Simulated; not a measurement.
System: GaPt₃, space group Pm-3m (No. 221).

Structure:
```
Ga Pt
1.0
     3.90988    0.00000    0.00000
     0.00000    3.90988    0.00000
     0.00000    0.00000    3.90988
Ga Pt
1 3
Direct
  0.00000 0.00000 0.00000
  0.00000 0.50000 0.50000
  0.50000 0.50000 0.00000
  0.50000 0.00000 0.50000
```

Method: volume and cell lengths of one structure relaxed by several density functionals; plane waves with PAW datasets, Γ-centred k mesh. All runs: no spin polarisation.

- occupations: Gaussian
- smearing width: 0.1 eV

The space group named is that of the starting cell.

What does the calculation give for the volume by functional? The cases: PBE+D3(BJ); PBE; LDA.

LDA gives 14.420 Å³/atom, PBE+D3(BJ) 14.825 Å³/atom and PBE 15.319 Å³/atom.

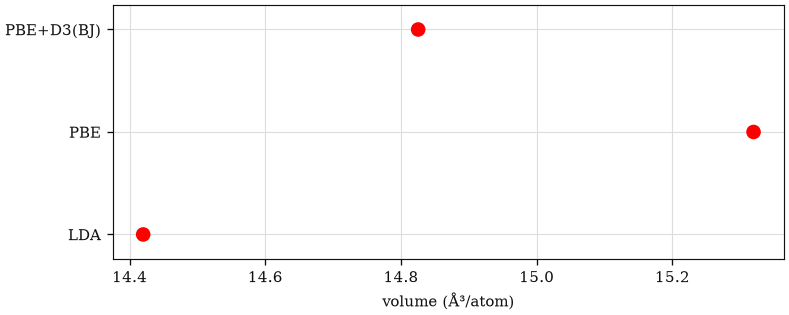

Run times: 3 of the runs behind this (inputs of 4 atoms) needed 52 to 63 s of wall time each, on one thread of Arm Neoverse V2. The hosts were shared, and the program was a development build.
